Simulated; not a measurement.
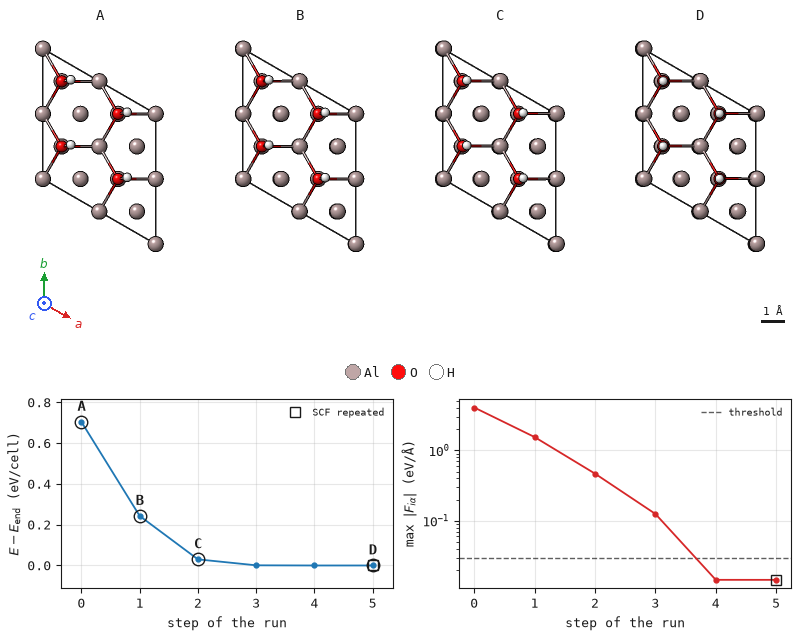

Frames of a constrained relaxation of a slab of composition Al8HO (cut from the P6_3/mmc phase), marked on the history of the run. The picture is a ball-and-stick view of the 2 × 2 repeat of the cell, outlined in the plane, without the vacuum, seen along the c axis.

Case: OH put at a hollow Al-Al-Al site. The slab is the (0 0 1) face of Al with OH on it. 4 atoms are held fixed.

Computed with an electronic-structure code, DFT PBEsol, scalar-relativistic, plane waves, PAW.

The input:
```yaml
crystal:
  lattice:
    - [2.8362844922, 0.0, 0.0]
    - [-1.4181422461, 2.4562944226, 0.0]
    - [0.0, 0.0, 36.1937615421]
  atoms:
    - { symbol: Al, position: [0.3333333333, 0.6666666667, 0.2348471018] }
    - { symbol: Al, position: [0.0, 0.0, 0.2992376836] }
    - { symbol: Al, position: [0.6666666667, 0.3333333333, 0.3636282653] }
    - { symbol: Al, position: [0.0, 0.0, 0.4280188471] }
    - { symbol: Al, position: [0.3333333333, 0.6666666667, 0.4918984047] }
    - { symbol: Al, position: [0.0, 0.0, 0.5565679947] }
    - { symbol: Al, position: [0.6666666667, 0.3333333333, 0.6213095404] }
    - { symbol: Al, position: [0.0, 0.0, 0.6870105253] }
    - { symbol: O, position: [0.3333333333, 0.6666666667, 0.7124292704] }
    - { symbol: H, position: [0.4937907287, 0.7709662922, 0.7367428527] }
basis:
  ecutwfc: 420
kpoints:
  mp_grid: { grid: [12, 12, 1] }
hamiltonian:
  xc: pbesol
scf:
  occupations: { method: gaussian, width: 0.1 }
output:
  forces: true
  eigenvalues: true
  write_density: true
  write_potential: true
  elf: true
  volumetric_format: npy
relax:
  adjacent_minimum: "off"
  f_tol: 0.03
  max_steps: 70
  constraints: [{ sites: [0, 1, 2, 3] }]
efield:
  axis: 3
  dipole_correction: true
  ramp_width: 0.04
```

Launched with:
```bash
dft run input.yaml --threads 2 --pin off --max-ram 5120MiB --backend cpu --events-out ev --progress --plain --runs-dir out
```

### What happens along the run?

After 4 accepted moves (5 points after the start) the energy has fallen by 0.705 eV per cell of the calculation. The largest force component left free by the constraints goes from 4.1 to 0.014 eV/Å. 1 step only repeated the SCF at the same geometry. The largest move is that of H10, 0.36 Å at 67° to the normal (+c side). Largest moves by element: H 0.36 Å, Al 0.24 Å, O 0.07 Å. The cell doesn't change. Some distances before and after: Al8–O9 1.878 → 2.014 Å, O9–H10 0.967 → 0.998 Å. Among the angles between lasting bonds that change: Al8–O9–H10 95.2° → 125.5°, O9–Al8–O9 98.1° → 89.6°, Al8–O9–Al8 98.1° → 89.6°. The run took 3.2 min on 2 threads of Intel(R) Xeon(R) Processor @ 2.70GHz, with other jobs on the host, peak memory 0.77 GiB. From step 0 to 1: Al8 moves most (0.19 Å), energy −0.462 eV per cell of the calculation. From step 1 to 2: H10 moves most (0.20 Å), energy −0.213 eV per cell of the calculation. From step 2 to 5: H10 moves most (0.16 Å), energy −30.1 meV per cell of the calculation.

Limits of the set-up: the cell has an odd number of electrons but was run without spin polarisation; the periodic images lie only 2.8 Å apart, so the values are limited by the cell's size.
